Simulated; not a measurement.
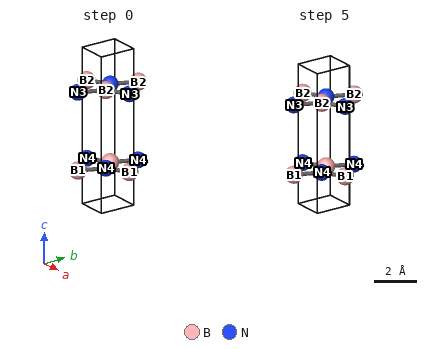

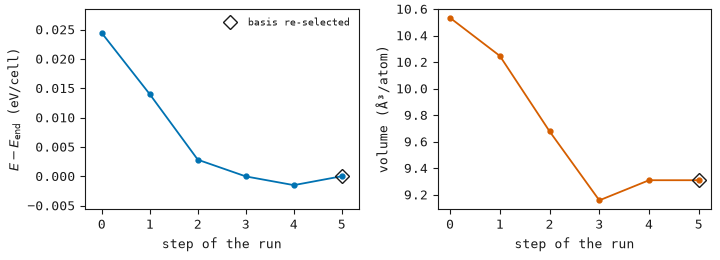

First and last geometry of a relaxation of a crystal of BN (set up in P6_3/mmc), with the history of the run. The picture is a ball-and-stick view of the cell of the calculation, seen slightly off an axis.

Level of theory: DFT r2SCAN, scalar-relativistic, plane waves, PAW.

Input
```yaml
crystal:
  lattice:
    - [2.5124282281, 0.0, 0.0]
    - [-1.2562141141, 2.1758266707, 0.0]
    - [0.0, 0.0, 7.707265]
  atoms:
    - { symbol: B, position: [0.33333333, 0.66666667, 0.25] }
    - { symbol: B, position: [0.66666667, 0.33333333, 0.75] }
    - { symbol: "N", position: [0.33333333, 0.66666667, 0.75] }
    - { symbol: "N", position: [0.66666667, 0.33333333, 0.25] }
basis:
  ecutwfc: 500
kpoints:
  mp_grid: { grid: [12, 12, 4] }
hamiltonian:
  xc: r2scan
scf:
  occupations: { method: gaussian, width: 0.02 }
output:
  forces: true
  stress: true
  eigenvalues: true
relax:
  adjacent_minimum: "off"
  f_tol: 0.005
  max_steps: 80
  cell: { stress_tol: 0.05 }
```

Launched with:
```bash
dft run input.yaml --threads 1 --pin off --max-ram 2560MiB --backend cpu --events-out ev --progress --plain --runs-dir out
```

Did the run converge, and what did it change?

It converged. No atom moves by more than 0.005 Å relative to the cell. Cell: a = b 2.512 → 2.501 Å (−0.5 %), c 7.707 → 6.874 Å (−10.8 %). Volume −11.6 %. Some distances before and after: B1–N4 1.451 → 1.444 Å. The space group stays P6_3/mmc (No. 194). Over 4 accepted moves (5 points after the start) the energy falls by 24.4 meV per cell of the calculation. All forces vanish by symmetry, so only the cell relaxes. The pressure goes from −3.25 to 0.00 GPa. The SCF was repeated once at an unchanged geometry on a basis and grid sized afresh for the cell, which shifted the energy by 1.5 meV per cell of the calculation at most. Cost: 26 s on 1 thread of Oxide Virtual Turin-like Processor (Zen 5), on a shared host, peak memory 0.48 GiB.

```json
{"step": "0", "E − E(0), meV/atom": "0.00", "pressure, GPa": "-3.25", "volume, Å³/atom": "10.533", "note": ""}
{"step": "1", "E − E(0), meV/atom": "-2.61", "pressure, GPa": "-1.37", "volume, Å³/atom": "10.246", "note": ""}
{"step": "2", "E − E(0), meV/atom": "-5.40", "pressure, GPa": "0.82", "volume, Å³/atom": "9.677", "note": ""}
{"step": "3", "E − E(0), meV/atom": "-6.11", "pressure, GPa": "1.72", "volume, Å³/atom": "9.157", "note": ""}
{"step": "4", "E − E(0), meV/atom": "-6.48", "pressure, GPa": "-0.01", "volume, Å³/atom": "9.309", "note": ""}
{"step": "5", "E − E(0), meV/atom": "-6.10", "pressure, GPa": "0.00", "volume, Å³/atom": "9.309", "note": "same geometry, new basis"}
```

Limits of the set-up: without a dispersion correction the spacing of layers or molecules that only dispersion holds together is unreliable.
